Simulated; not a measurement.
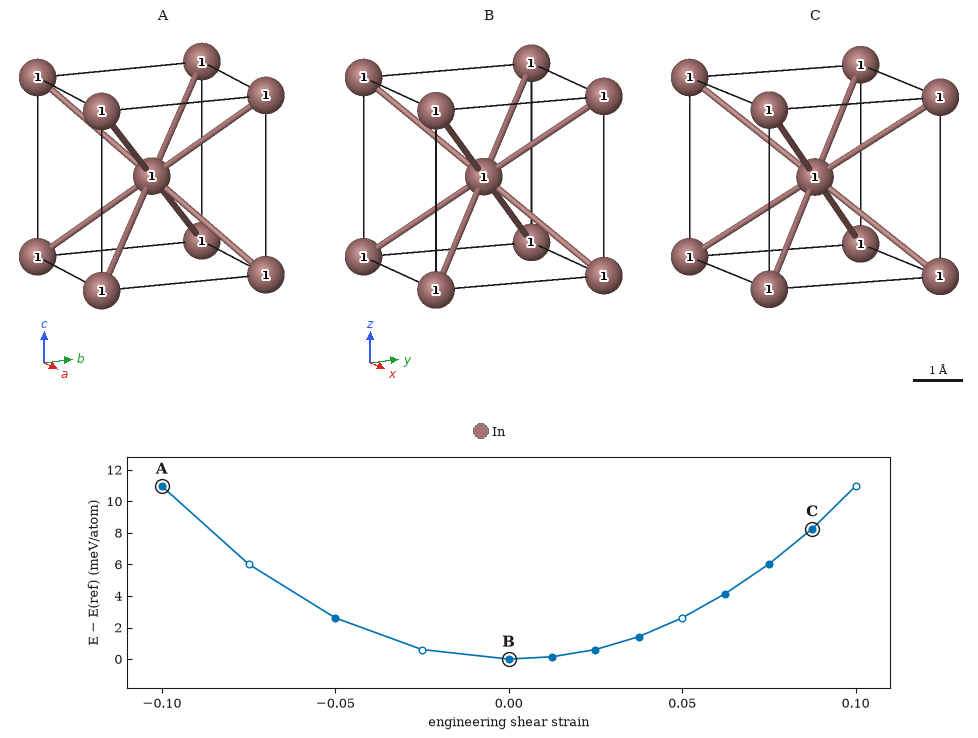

A scan of crystalline In (Im-3m): the cell is strained in shear in the xy plane, with the atoms kept at their fractional coordinates. x, y and z are the Cartesian axes of the input. The lettered frames are marked on the plot. Hollow markers are points alike by symmetry, not computed again. Style: ball-and-stick. Shown: the conventional cell (2 times the calculation's cell), slightly off an axis. Lengths and directions refer to the drawn axes.

All numbers below come from an electronic-structure code, DFT PBE, scalar-relativistic, plane waves, PAW. Set-up: plane-wave cutoff 420 eV; k-point mesh 18 × 18 × 18; occupations gaussian; smearing width 0.15 eV; no spin polarisation. Energies (free energies at the smearing named) are counted from the cell as listed in its source, which wasn't relaxed.

Read off the main features of the energy profile.

Of the computed points the lowest is at the strain 0.00, 0.0 meV/atom. The unrelaxed reference is under a pressure of 1.5 GPa. The distortion takes the space group from Im-3m to Fmmm. At the strain −0.10 the cell of the drawing goes a 3.765 → 3.770 Å, b 3.765 → 3.770 Å, γ 90.0° → 95.7°.

The computed points:

| engineering shear strain | E − E(ref) (meV/atom) |
| --- | --- |
| −0.1000 | 11.0 |
| −0.0750 | 6.0 |
| −0.0500 | 2.6 |
| −0.0250 | 0.6 |
| 0.0000 | 0.0 |
| 0.0125 | 0.1 |
| 0.0250 | 0.6 |
| 0.0375 | 1.4 |
| 0.0500 | 2.6 |
| 0.0625 | 4.2 |
| 0.0750 | 6.0 |
| 0.0875 | 8.3 |
| 0.1000 | 11.0 |

Points that are alike by symmetry were computed once.

Time and hardware: 9 of the runs behind this (PBE single point) took 1.2 to 4.9 s of wall time each (median 4.8 s), on one thread (processor not recorded). The program was a development build.
